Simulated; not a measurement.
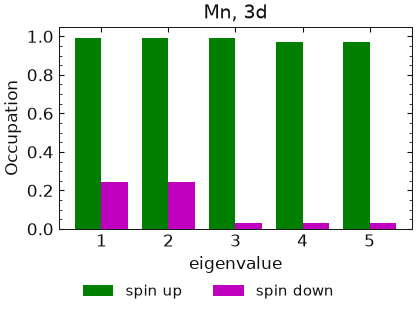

Eigenvalues of the local occupation matrix of the d shell (Löwdin-orthogonalised atomic projectors). System: MnBi$_{2}$Te$_{4}$, space group R-3m, 7 atoms in the cell, MnBi2Te4 type. Computed with an electronic-structure code: DFT LDA+U, scalar-relativistic, plane waves, PAW, Ueff = 4 eV on Mn d, spin-polarised, 5×5×5 k mesh, 420 eV cutoff, Gaussian smearing of 0.05 eV.

Counting eigenvalues over 0.6 as filled, Mn has 5 filled d states (d⁵), 5 up and 0 down, high spin; the eigenvalues sum to 5.5. The small eigenvalues come from mixing with neighbours' orbitals.

Start of the run: from atoms, symmetry kept, no search. Such runs often end in metastable states, so this need not be the lowest one. The atoms aren't at rest in this cell (largest force 0.4 eV/Å), so the relaxed material can differ. Spin-orbit coupling is left out, which matters for Bi.

The run behind this (7 atoms in its input) needed 8 s of wall time on 4 threads of AMD EPYC 9R45 (Zen 5), with a peak memory of 1.1 GiB. The host was shared with other jobs. The program was a development build.
